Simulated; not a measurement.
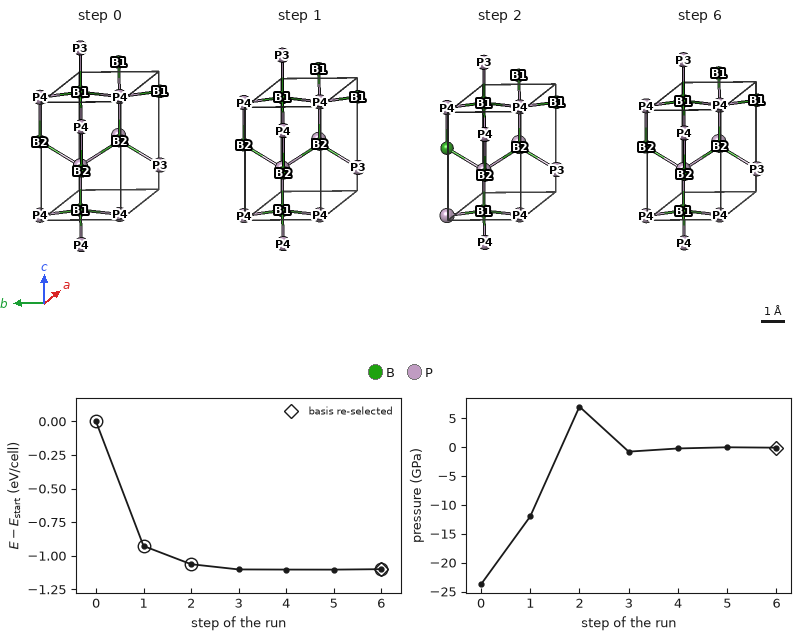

Frames of a relaxation of crystalline BP (a generated structure, set up in P6_3mc) (coarse preliminary run), marked on the history of the run. A ball-and-stick model of the cell of the calculation, seen from a free direction.

Case: Al → B on all its sites, cell and atoms relaxed.

Theory: DFT PBE, scalar-relativistic, plane waves, PAW. (plane-wave cutoff 420 eV; k-point mesh 6 × 6 × 4; occupations gaussian; smearing width 0.1 eV; no spin polarisation; cell and atoms relaxed; force threshold 0.05 eV/Å; at most 60 steps)

> Describe the path.

After 5 accepted moves (6 points after the start) the energy has fallen by 1.099 eV per cell of the calculation. The largest force component goes from 0.049 to 0.0022 eV/Å. The pressure goes from −23.75 to −0.08 GPa. At 1 point the geometry stayed and the basis and grid were re-selected for the new cell (energy shift of 3.4 meV per cell of the calculation at most each time). No atom moves by more than 0.005 Å relative to the cell. The volume changes by −20.6 %, with a = b 3.468 → 3.202 Å (−7.7 %), c 5.692 → 5.304 Å (−6.8 %). Among the contacts that change: B1–P4 2.125 → 1.965 Å, B1–P3 2.134 → 1.986 Å. The space group stays P6_3mc (No. 186). The run took 7.2 s on 1 thread of Intel(R) Xeon(R) 6975P-C (Granite Rapids) (shared host), peak memory 0.34 GiB. Energy changes below include the shifts from bases selected anew. From step 0 to 1: volume −13.3 %, energy −0.927 eV per cell of the calculation. From step 1 to 2: volume −12.0 %, energy −0.135 eV per cell of the calculation. From step 2 to 6: volume +4.1 %, energy −37.0 meV per cell of the calculation.

```tsv
step	E − E(0), meV/atom	largest force component, eV/Å	pressure, GPa	volume, Å³/atom	note
0	0.00	0.0489	-23.75	14.820	
1	-231.64	0.1165	-11.99	12.847	
2	-265.50	0.1384	7.03	11.312	
3	-275.25	0.0342	-0.76	11.827	
4	-275.52	0.0197	-0.21	11.788	
5	-275.60	0.0023	-0.01	11.773	
6	-274.76	0.0022	-0.08	11.773	same geometry, new basis
```
